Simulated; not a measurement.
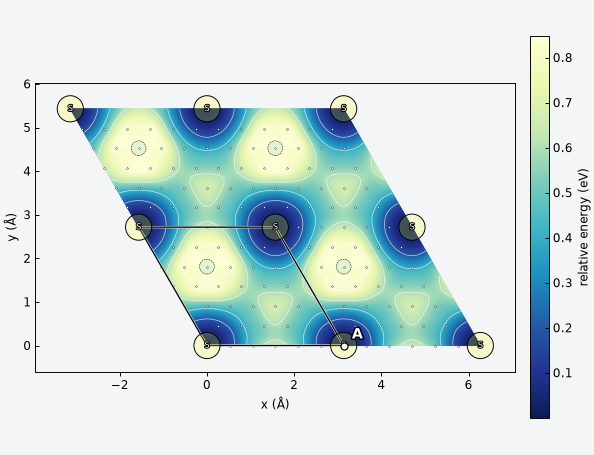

S on a two-dimensional sheet of MoS₂ (1T type) (3 atoms of substrate and one adsorbate in a 1 × 1 cell). S is moved over the surface cell; relaxed at each place: the height of the adsorbate's atoms; substrate rigid; the origin of the map has the adsorbate above S3. Places are given modulo a cell vector. The map is drawn in real space over the plane of the surface. The grid has 6 × 6 points; 10 points were computed and 26 follow by symmetry. Energies: eV, counted from the lowest grid point. With one adsorbate in each 1 × 1 cell, its nearest image is 3.1 Å away, so neighbouring adsorbates interact. All numbers below come from an electronic-structure code, DFT PBE+D3(BJ), scalar-relativistic, plane waves, PAW. Settings: cutoff 420 eV, k-mesh 9×9×1, gaussian smearing 0.1 eV, spin-polarised.

In the figure: a smooth colour map with a few white contour lines, dots at the grid points, labelled circles for the atoms of the top layer and small ones for the second layer, the outline of one cell of the 2 × 2 shown, the point A. Between grid points the surface is interpolated.

Find the lowest pass out of the well at A.

Answer. The easiest path leads from the well at the top site over a surface S atom, (0/6, 0/6) of the cell vectors to its copy one period on. Its highest point lies about 0.58 eV above the bottom of the first well on the interpolated surface, at about (0.89, 0.45) of the cell vectors. This is the barrier on the constrained surface; relaxing the other coordinates would change it.

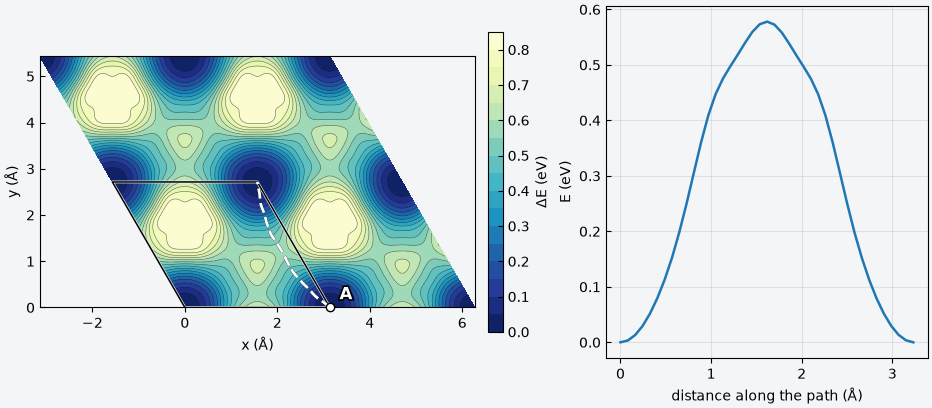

Drawn: filled contours, a line along the lowest path, the outline of one cell of the 2 × 2 shown, the energy along the path at the right. Between grid points the surface is interpolated.

PAW datasets: the set soft_1.

The run behind this (4 atoms in its input) took 12 min of wall time on one thread of Intel Xeon 6975P-C (Granite Rapids). Launch command: `dft run input.yaml --threads 1 --pin off --max-ram 3072MiB --backend cpu --events-out ev --progress --plain --runs-dir out`. The host was shared, so the time is rough. The program was a development build.
